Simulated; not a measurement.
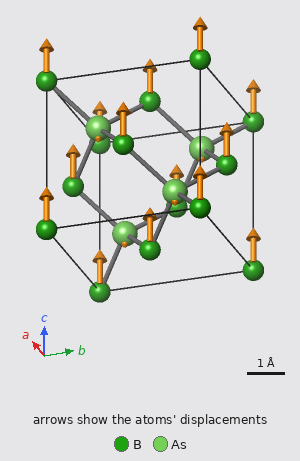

The lowest optical mode of a crystal of BAs relaxed at 50 GPa, space group F-43m (No. 216), at the zone centre. The orange arrows are the displacements of the atoms (eigenvector over the root of the mass), of arbitrary overall length and sign. Style: ball-and-stick. Shown: the conventional cell (4 times the calculation's cell), from a free direction. Lengths and directions refer to the drawn axes.

The calculation used DFT PBE, scalar-relativistic, plane waves, PAW.

Input
```yaml
crystal:
  lattice:
    - [0.0, 2.2225854419, 2.2225854419]
    - [2.2225854419, 0.0, 2.2225854419]
    - [2.2225854419, 2.2225854419, 0.0]
  atoms:
    - { symbol: B, position: [0.0, 0.0, 0.0] }
    - { symbol: As, position: [0.75, 0.75, 0.75] }
basis:
  ecutwfc: 420
kpoints:
  mp_grid: { grid: [10, 10, 10] }
hamiltonian:
  xc: pbe
scf:
  occupations: { method: fixed }
output:
  eigenvalues: true
phonons:
  method: dfpt
  dielectric: true
  rigid_motions: translations
  eigenvectors: true
```

Run as
```bash
dft run input.yaml --threads 1 --pin off --max-ram 3072MiB --backend cpu --events-out ev --progress --plain --runs-dir out
```

Frequencies are those without the non-analytic (LO–TO) term.

> Is this crystal at a minimum with respect to the drawn distortion?

Yes: this softest mode has a real frequency, and so have all others here. That speaks for this wave vector alone: the rest of the zone wasn't checked in this run. This is the T₂ mode (triply degenerate; one member of the set is drawn) at 854 cm⁻¹, the only optical level, infrared- and Raman-active by symmetry. The B sublattice moves against the As sublattice, along c; the kinetic energy is shared as B 87 %, As 13 %. Its infrared intensity is 9.2 (D/Å)²/amu for the set. The value is the transverse one; the longitudinal partner lies at 873 cm⁻¹.

Cost: the PBE phonon run behind this needed 49 s on one thread of Intel Xeon 6975P-C (Granite Rapids), with a peak memory of 0.56 GiB. The host was shared, so the time is rough. The program was a development build.
